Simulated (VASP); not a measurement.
# Core levels calculation, with input and output: Ti2InC (part 2 of 4)

The same run, continued: Ti2InC (P6₃/mmc, 32 atoms in the cell); Kohn-Sham DFT of a periodic cell, PBEsol, VASP PAW PBE potentials, recommended, no spin polarisation (VASP 6.6.1); cutoff 520 eV, 6×6×3 k-mesh, methfessel-paxton of 0.1 eV. The structure derives from a Materials Project entry.

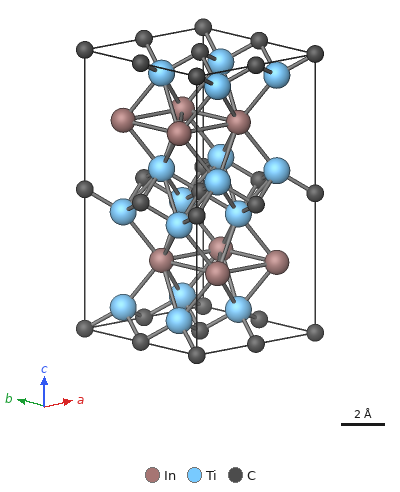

Figure 1. The structure as given in the input (ball-and-stick view of the cell of the calculation, seen at an oblique angle). An atom can appear more than once, as a periodic image.

Parts of OUTCAR, continued:
```
   k-points           NKPTS =     14   k-points in BZ     NKDIM =     14   number of bands    NBANDS=    197
   number of dos      NEDOS =    301   number of ions     NIONS =     32
   total plane-waves  NPLWV = 248832
   dimension x,y,z NGX =    48 NGY =   48 NGZ =  108
   dimension x,y,z NGXF=    96 NGYF=   96 NGZF=  216
   ions per type =               1   7  16   8
   NGX,Y,Z   is equivalent  to a cutoff of  12.72, 12.72, 12.71 a.u.
   NGXF,Y,Z  is equivalent  to a cutoff of  25.45, 25.45, 25.41 a.u.
 SYSTEM =  unknown system
   PREC   = accura    normal or accurate (medium, high low for compatibility)
   ISTART =      0    job   : 0-new  1-cont  2-samecut
   ICHARG =      2    charge: 1-file 2-atom 10-const
   ISPIN  =      1    spin polarized calculation?
   LNONCOLLINEAR =      F non collinear calculations
   LSORBIT =      F    spin-orbit coupling
   LASPH  =      T    aspherical Exc in radial PAW
   ENCUT  =  520.0 eV  38.22 Ry    6.18 a.u.  11.66 11.66 26.27*2*pi/ulx,y,z
   NELM   =     80;   NELMIN=  2; NELMDL= -5     # of ELM steps
   EDIFF  = 0.1E-05   stopping-criterion for ELM
   LREAL  =      F    real-space projection
   EDIFFG = 0.1E-04   stopping-criterion for IOM
   NSW    =      0    number of steps for IOM
   IBRION =     -1    ionic relax: 0-MD 1-quasi-New 2-CG
   NFREE  =      0    steps in history (QN), initial steepest desc. (CG)
   ISIF   =      2    stress and relaxation
   ISYM   =      2    0-nonsym 1-usesym 2-fastsym
   POTIM  = 0.5000    time-step for ionic-motion
   TEBEG  =    0.0;   TEEND  =   0.0 temperature during run
   PSTRESS=    0.0 pullay stress
   NELECT =     329.0000    total number of electrons
   NUPDOWN=      -1.0000    fix difference up-down
   EMIN   =  10.00;   EMAX   =-10.00  energy-range for DOS
   EFERMI =   0.00;   METHOD = LEGACY
   ISMEAR =     1;   SIGMA  =   0.10  broadening in eV -4-tet -1-fermi 0-gaus
   EFERMI_NEDOS =   21; number of points for ismear=-14 and -15
   IALGO  =     38    algorithm
   IMIX   =      4    mixing-type and parameters
     AMIX     =   0.40;   BMIX     =  1.00
     AMIX_MAG =   1.60;   BMIX_MAG =  1.00
  volume/ion in A,a.u.               =      15.04       101.49
  Fermi-wavevector in a.u.,A,eV,Ry     =   1.442152  2.725273 28.297440  2.079803
  Thomas-Fermi vector in A             =   2.560704
   LORBIT       =      0    0 simple, 1 ext, 2 COOP (PROOUT), +10 PAW based schemes
   GGA     = PS    functional components
   LHFCALC =     F    Hartree Fock is set to
   AEXX    =    0.0000 exact exchange contribution
   IVDW    =     0    specifies the selected vdW correction
   LEPSILON=     F    determine dielectric tensor
   LRPA    =     F    only Hartree local field effects (RPA)
 non-spin polarized calculation
 Methfessel and Paxton  Order N= 1 SIGMA  =   0.10
  energy-cutoff  :      520.00
  volume of cell :      481.27
 maximum number of plane-waves:     12982
 NGX is ok and might be reduce to    48
   NGX = 23   NGY = 23   NGZ = 53

 number of electron     329.0000095 magnetization

 Free energy of the ion-electron system (eV)
  ---------------------------------------------------
  ext. energy  EPLUGINS =         0.00000000
  ---------------------------------------------------
  free energy    TOTEN  =      -492.85138761 eV

  energy without entropy =     -492.84994628  energy(sigma->0) =     -492.85090716

 the core state eigenenergies are
   1-  1s -27802.5470  2s  -4205.6355  2p  -3780.5770  3s   -816.5336  3p   -677.3018
       3d   -463.9787  4s   -119.4785  4p    -76.4723
   2-  1s -27734.5988  2s  -4141.1482  2p  -3715.1294  3s   -775.0312  3p   -635.5860
       3d   -419.2649  4s   -106.2265  4p    -64.6864
   3-  1s -27734.5988  2s  -4141.1482  2p  -3715.1294  3s   -775.0312  3p   -635.5860
       3d   -419.2649  4s   -106.2265  4p    -64.6864
   4-  1s -27734.5988  2s  -4141.1482  2p  -3715.1294  3s   -775.0312  3p   -635.5860
       3d   -419.2649  4s   -106.2265  4p    -64.6864
   5-  1s -27734.5451  2s  -4141.0931  2p  -3715.0745  3s   -774.9731  3p   -635.5279
       3d   -419.2071  4s   -106.1625  4p    -64.6214
   6-  1s -27734.5451  2s  -4141.0931  2p  -3715.0745  3s   -774.9731  3p   -635.5279
       3d   -419.2071  4s   -106.1625  4p    -64.6214
   7-  1s -27734.5451  2s  -4141.0931  2p  -3715.0745  3s   -774.9731  3p   -635.5279
       3d   -419.2071  4s   -106.1625  4p    -64.6214
   8-  1s -27734.5447  2s  -4141.0927  2p  -3715.0741  3s   -774.9726  3p   -635.5274
       3d   -419.2066  4s   -106.1619  4p    -64.6209
   9-  1s  -4853.9877  2s   -522.5692  2p   -429.8631
  10-  1s  -4853.9893  2s   -522.5708  2p   -429.8648
  11-  1s  -4853.9893  2s   -522.5708  2p   -429.8648
  12-  1s  -4853.9893  2s   -522.5708  2p   -429.8648
  13-  1s  -4853.9877  2s   -522.5692  2p   -429.8631
  14-  1s  -4853.9893  2s   -522.5708  2p   -429.8648
  15-  1s  -4853.9893  2s   -522.5708  2p   -429.8648
  16-  1s  -4853.9893  2s   -522.5708  2p   -429.8648
  17-  1s  -4854.0156  2s   -522.5856  2p   -429.8807
  18-  1s  -4854.0156  2s   -522.5856  2p   -429.8807
  19-  1s  -4854.0156  2s   -522.5856  2p   -429.8807
  20-  1s  -4853.9909  2s   -522.5691  2p   -429.8633
  21-  1s  -4854.0156  2s   -522.5856  2p   -429.8807
  22-  1s  -4854.0156  2s   -522.5856  2p   -429.8807
  23-  1s  -4854.0156  2s   -522.5856  2p   -429.8807
  24-  1s  -4853.9909  2s   -522.5691  2p   -429.8633
  25-  1s   -256.0911
  26-  1s   -256.0861
  27-  1s   -256.0911
  28-  1s   -256.0911
  29-  1s   -256.0911
  30-  1s   -256.0861
  31-  1s   -256.0911
  32-  1s   -256.0911

 E-fermi :   8.8914     XC(G=0): -11.8608     alpha+bet :-16.6715

 val. band max:        8.8811511809   @ k =   0.3333   0.0000   0.3333
 cond. band min:       8.8925450900   @ k =   0.3333   0.0000   0.0000
 fundamental gap:      0.0113939091
 Fermi energy:         8.8913691045

 k-point     1 :       0.0000    0.0000    0.0000
  band No.  band energies     occupation
      1     -47.6915      2.00000
      2     -47.6915      2.00000
      3     -47.6332      2.00000
      4     -47.6332      2.00000
      5     -47.6332      2.00000
      6     -47.6332      2.00000
      7     -47.6251      2.00000
      8     -47.6251      2.00000
      9     -47.6106      2.00000
     10     -47.6105      2.00000
     11     -47.6010      2.00000
     12     -47.6010      2.00000
     13     -47.6010      2.00000
     14     -47.6010      2.00000
     15     -47.5968      2.00000
     16     -47.5968      2.00000
     17     -24.3235      2.00000
     18     -24.3217      2.00000
     19     -24.2575      2.00000
     20     -24.2569      2.00000
     21     -24.2469      2.00000
     22     -24.2469      2.00000
     23     -24.2463      2.00000
     24     -24.2463      2.00000
     25     -24.2371      2.00000
     26     -24.2371      2.00000
     27     -24.2371      2.00000
     28     -24.2371      2.00000
     29     -24.2316      2.00000
     30     -24.2316      2.00000
     31     -23.9920      2.00000
     32     -23.9913      2.00000
     33     -23.9857      2.00000
     34     -23.9857      2.00000
     35     -23.9851      2.00000
     36     -23.9851      2.00000
     37     -23.9744      2.00000
     38     -23.9744      2.00000
     39     -23.9742      2.00000
     40     -23.9742      2.00000
     41     -23.9713      2.00000
     42     -23.9712      2.00000
     43     -23.9477      2.00000
     44     -23.9477      2.00000
     45     -23.9477      2.00000
     46     -23.9477      2.00000
     47     -23.9445      2.00000
     48     -23.9443      2.00000
     49     -23.9341      2.00000
     50     -23.9324      2.00000
     51     -23.8718      2.00000
     52     -23.8718      2.00000
     53     -23.8718      2.00000
     54     -23.8718      2.00000
     55     -23.8395      2.00000
     56     -23.8395      2.00000
     57     -23.8394      2.00000
     58     -23.8394      2.00000
     59     -23.8389      2.00000
     60     -23.8388      2.00000
     61     -23.8061      2.00000
     62     -23.8061      2.00000
     63     -23.8061      2.00000
     64     -23.8061      2.00000
     65     -14.1226      2.00000
     66     -14.1226      2.00000
     67     -14.0148      2.00000
     68     -14.0148      2.00000
     69     -13.9769      2.00000
     70      -5.6152      2.00000
     71      -5.5727      2.00000
     72      -5.5723      2.00000
     73      -5.5723      2.00000
     74      -5.5284      2.00000
     75      -5.5284      2.00000
     76      -5.3683      2.00000
     77      -5.3504      2.00000
     78      -5.3342      2.00000
     79      -5.3342      2.00000
     80      -5.3181      2.00000
     81      -5.3054      2.00000
     82      -5.3050      2.00000
     83      -5.3050      2.00000
     84      -5.2713      2.00000
     85      -5.2713      2.00000
     86      -5.1782      2.00000
     87      -5.1782      2.00000
     88      -5.1191      2.00000
     89      -5.0683      2.00000
     90      -5.0683      2.00000
     91      -5.0486      2.00000
     92      -5.0486      2.00000
     93      -5.0485      2.00000
     94      -4.9991      2.00000
     95      -4.9991      2.00000
     96      -4.9781      2.00000
     97      -4.9781      2.00000
     98      -4.9473      2.00000
     99      -4.9473      2.00000
    100      -4.9472      2.00000
    101      -4.9251      2.00000
    102      -4.8527      2.00000
    103      -4.8524      2.00000
    104      -4.8524      2.00000
    105      -2.3609      2.00000
    106      -2.2340      2.00000
    107      -0.9507      2.00000
    108      -0.9507      2.00000
    109      -0.9484      2.00000
    110      -0.9469      2.00000
    111      -0.9469      2.00000
    112      -0.9426      2.00000
    113      -0.3092      2.00000
    114       0.4515      2.00000
    115       3.4095      2.00000
    116       3.6900      2.00000
    117       3.8589      2.00000
    118       3.8589      2.00000
    119       4.0558      2.00000
    120       4.1276      2.00000
    121       4.1358      2.00000
    122       4.1358      2.00000
    123       4.3747      2.00000
    124       5.0228      2.00000
    125       5.0228      2.00000
    126       5.2265      2.00000
    127       5.2265      2.00000
    128       5.2339      2.00000
    129       5.3872      2.00000
    130       5.3872      2.00000
    131       5.7558      2.00000
    132       5.9095      2.00000
    133       5.9095      2.00000
    134       5.9135      2.00000
    135       5.9970      2.00000
    136       6.1295      2.00000
    137       6.1295      2.00000
    138       6.1373      2.00000
    139       6.2662      2.00000
    140       6.2662      2.00000
    141       6.2808      2.00000
    142       6.2808      2.00000
    143       6.2874      2.00000
    144       6.2874      2.00000
    145       6.2910      2.00000
    146       6.3078      2.00000
    147       6.3078      2.00000
    148       6.3115      2.00000
    149       6.4156      2.00000
    150       6.4156      2.00000
    151       6.5002      2.00000
    152       6.9100      2.00000
    153       7.4457      2.00000
    154       7.4983      2.00000
    155       7.4983      2.00000
    156       7.5354      2.00000
    157       7.5454      2.00000
    158       7.5454      2.00000
    159       7.5984      2.00000
    160       7.9394      2.00000
    161       7.9394      2.00000
    162       8.0058      2.00000
    163       8.0060      2.00000
    164       8.0060      2.00000
    165       9.4715     -0.00000
    166       9.4715     -0.00000
    167       9.4717     -0.00000
    168       9.4718     -0.00000
    169       9.4718     -0.00000
    170       9.5778     -0.00000
    171      10.4504     -0.00000
    172      10.4504     -0.00000
    173      10.4876     -0.00000
    174      10.4876     -0.00000
    175      10.5343     -0.00000
    176      10.5343     -0.00000

 k-point     2 :       0.1667    0.0000    0.0000
  band No.  band energies     occupation
      1     -47.6880      2.00000
      2     -47.6880      2.00000
      3     -47.6371      2.00000
      4     -47.6371      2.00000
      5     -47.6332      2.00000
      6     -47.6332      2.00000
      7     -47.6262      2.00000
      8     -47.6262      2.00000
      9     -47.6095      2.00000
     10     -47.6095      2.00000
     11     -47.6010      2.00000
     12     -47.6010      2.00000
     13     -47.6009      2.00000
     14     -47.6009      2.00000
     15     -47.5965      2.00000
     16     -47.5965      2.00000
     17     -24.3174      2.00000
     18     -24.3158      2.00000
     19     -24.2581      2.00000
     20     -24.2579      2.00000
     21     -24.2475      2.00000
     22     -24.2472      2.00000
     23     -24.2458      2.00000
     24     -24.2455      2.00000
     25     -24.2227      2.00000
     26     -24.2224      2.00000
     27     -24.2218      2.00000
     28     -24.2215      2.00000
     29     -24.2081      2.00000
     30     -24.2077      2.00000
     31     -24.0058      2.00000
     32     -24.0057      2.00000
     33     -24.0042      2.00000
     34     -24.0042      2.00000
     35     -23.9878      2.00000
     36     -23.9871      2.00000
     37     -23.9796      2.00000
     38     -23.9790      2.00000
     39     -23.9783      2.00000
     40     -23.9777      2.00000
     41     -23.9667      2.00000
     42     -23.9666      2.00000
     43     -23.9510      2.00000
     44     -23.9494      2.00000
     45     -23.9371      2.00000
     46     -23.9370      2.00000
     47     -23.9304      2.00000
     48     -23.9303      2.00000
     49     -23.9287      2.00000
     50     -23.9286      2.00000
     51     -23.8795      2.00000
     52     -23.8795      2.00000
     53     -23.8790      2.00000
     54     -23.8789      2.00000
     55     -23.8497      2.00000
     56     -23.8496      2.00000
     57     -23.8495      2.00000
     58     -23.8494      2.00000
     59     -23.8367      2.00000
     60     -23.8366      2.00000
     61     -23.8220      2.00000
     62     -23.8220      2.00000
     63     -23.8073      2.00000
     64     -23.8073      2.00000
     65     -14.1223      2.00000
     66     -14.1220      2.00000
     67     -14.0147      2.00000
     68     -14.0147      2.00000
     69     -13.9766      2.00000
     70      -5.5868      2.00000
     71      -5.5565      2.00000
     72      -5.5330      2.00000
     73      -5.5328      2.00000
     74      -5.5209      2.00000
     75      -5.4925      2.00000
     76      -5.3537      2.00000
     77      -5.3529      2.00000
     78      -5.3173      2.00000
     79      -5.3034      2.00000
     80      -5.3032      2.00000
     81      -5.2930      2.00000
     82      -5.2927      2.00000
     83      -5.2849      2.00000
     84      -5.2696      2.00000
     85      -5.2607      2.00000
     86      -5.1962      2.00000
     87      -5.1817      2.00000
     88      -5.1268      2.00000
     89      -5.0879      2.00000
     90      -5.0716      2.00000
     91      -5.0614      2.00000
     92      -5.0614      2.00000
     93      -5.0439      2.00000
     94      -5.0277      2.00000
     95      -5.0082      2.00000
     96      -5.0020      2.00000
     97      -4.9829      2.00000
     98      -4.9711      2.00000
     99      -4.9607      2.00000
    100      -4.9607      2.00000
    101      -4.9568      2.00000
    102      -4.8864      2.00000
    103      -4.8840      2.00000
    104      -4.8837      2.00000
    105      -2.2629      2.00000
    106      -2.1464      2.00000
    107      -1.0364      2.00000
    108      -1.0290      2.00000
    109      -0.9521      2.00000
    110      -0.9501      2.00000
    111      -0.9483      2.00000
    112      -0.9452      2.00000
    113      -0.1907      2.00000
    114       0.5649      2.00000
    115       2.9755      2.00000
    116       3.5650      2.00000
    117       3.6190      2.00000
    118       3.8197      2.00000
    119       3.8621      2.00000
    120       4.1909      2.00000
    121       4.2293      2.00000
    122       4.2347      2.00000
    123       4.2905      2.00000
    124       4.4871      2.00000
    125       4.5451      2.00000
    126       4.7791      2.00000
    127       4.9527      2.00000
    128       5.0126      2.00000
    129       5.6774      2.00000
    130       5.9201      2.00000
    131       5.9511      2.00000
    132       6.0013      2.00000
    133       6.0558      2.00000
    134       6.1077      2.00000
    135       6.1089      2.00000
    136       6.1133      2.00000
    137       6.1271      2.00000
    138       6.1406      2.00000
    139       6.1464      2.00000
    140       6.1572      2.00000
    141       6.2773      2.00000
    142       6.2924      2.00000
    143       6.2983      2.00000
    144       6.3014      2.00000
    145       6.3124      2.00000
    146       6.3234      2.00000
    147       6.5310      2.00000
    148       6.7336      2.00000
    149       6.7467      2.00000
    150       6.9836      2.00000
    151       7.0003      2.00000
    152       7.2871      2.00000
    153       7.4219      2.00000
    154       7.5642      2.00000
    155       7.6099      2.00000
    156       7.6780      2.00000
    157       7.6936      2.00000
    158       7.7000      2.00000
    159       7.7039      2.00000
    160       7.8565      2.00000
    161       7.9356      2.00000
    162       7.9494      2.00000
    163       8.0451      2.00000
    164       8.0527      2.00000
    165       9.3010     -0.00000
    166       9.3299     -0.00000
    167       9.4457     -0.00000
    168       9.5423     -0.00000
    169       9.5477     -0.00000
    170       9.5824     -0.00000
    171      10.2288     -0.00000
    172      10.3695     -0.00000
    173      10.3891     -0.00000
    174      10.4180     -0.00000
    175      10.4208     -0.00000
    176      10.4317     -0.00000
```

Timing: the VASP run behind this (32 atoms in its input) took 12 min (wall time) on 8 MPI ranks of Intel Xeon Platinum 8259CL (Skylake/Cascade Lake). Command: `mpirun -np 8 vasp_std > vasp.out`. The host was shared, so the time is rough.
